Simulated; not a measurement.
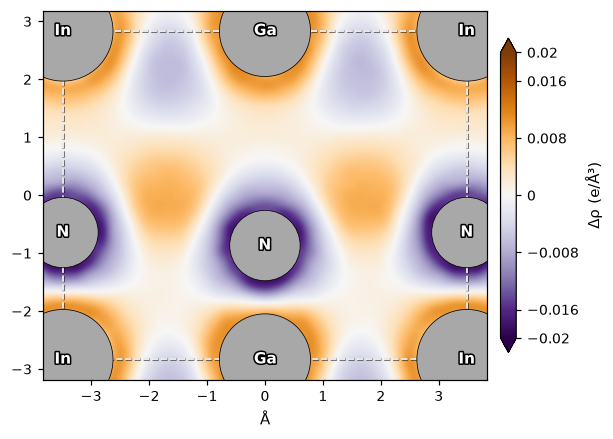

In3GaN4. Difference of the valence pseudo-densities of two functionals at the same geometry, on the (010) plane of the calculation cell: one of PBE and r2SCAN less the other.

Both computed with an electronic-structure code (plane waves, PAW), on the same k-point mesh. Grey discs cover the atomic cores.

> Which was subtracted from which, and what does the map show?

It is PBE less r2SCAN. Against r2SCAN, PBE gives more density around In (+0.008 e/Å³ on average at 1.1 Å from the nucleus), more density around Ga (+0.007 e/Å³ on average at 1.0 Å from the nucleus) and less density around N (−0.013 e/Å³ on average at 0.8 Å from the nucleus).

Timing: of two timed runs behind this (inputs of 16 atoms), the shorter took 29 s of wall time and the longer 40 s, on one thread of AMD EPYC 9R45 (Zen 5). The hosts were shared with other jobs. The program was a development build.
